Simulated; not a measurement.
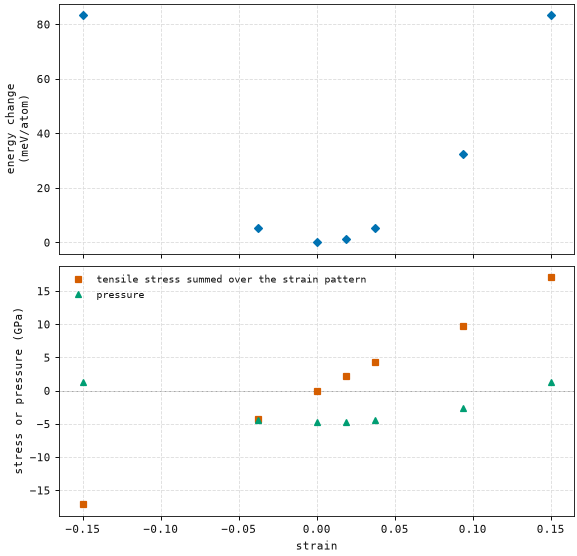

The figure shows the energy change, tensile stress summed over the strain pattern and pressure against strain for Cu, space group Fm-3m (No. 225).

The given structure:
```xyz
1
Lattice="0.0000 1.8075 1.8075 1.8075 0.0000 1.8075 1.8075 1.8075 0.0000" Properties=species:S:1:pos:R:3 pbc="T T T"
Cu    0.0000    0.0000    0.0000
```

Method: homogeneous strain of a crystal along one Voigt pattern with engineering shear, fractional coordinates fixed, by plane-wave density functional theory with PAW datasets, free energies less that of the undisturbed cell, pressure positive in compression; scalar-relativistic. Level: r2SCAN, no spin polarisation.

```csv
setting,value
wave cutoff,500 eV
k mesh,22×22×22
occupations,Gaussian
smearing width,0.15 eV
k shift,"(0, 0, 0) (mesh steps)"
start,as given
strain pattern,"(1, -1, 0, 0, 0, 0) (xx yy zz yz xz xy with engineering shear)"
```

The points at strain −0.1125, −0.0375, 0.075 and 0.15 follow from computed ones by symmetry.

The points at strain −0.1125, −0.0750, 0.0562, 0.0750, 0.1125 and 0.1312 are left out of the plot. What values does the calculation give there?

| strain | energy change (meV/atom) | tensile stress summed over the strain pattern (GPa) | pressure (GPa) |
| --- | --- | --- | --- |
| −0.1125 | 46.19 | −11.9 | −1.604 |
| −0.0750 | 21.45 | −8.0 | −3.442 |
| 0.0562 | 12.25 | 6.4 | −4.048 |
| 0.0750 | 21.45 | 8.0 | −3.442 |
| 0.1125 | 46.19 | 11.9 | −1.604 |
| 0.1312 | 63.02 | 14.5 | −0.327 |

Keep in mind: reference crystal is not relaxed.

Time and hardware: 9 of the runs behind this (r2SCAN single point) needed 12 to 88 s of wall time each (median 59 s), on one thread of Intel Xeon at 2.5 GHz (Skylake/Cascade Lake). Launch command: `dft run input.yaml --threads 1 --pin off --max-ram 2560MiB --backend cpu --events-out ev --progress --plain --runs-dir out`. The hosts were shared, so the times are rough. The program was a development build.
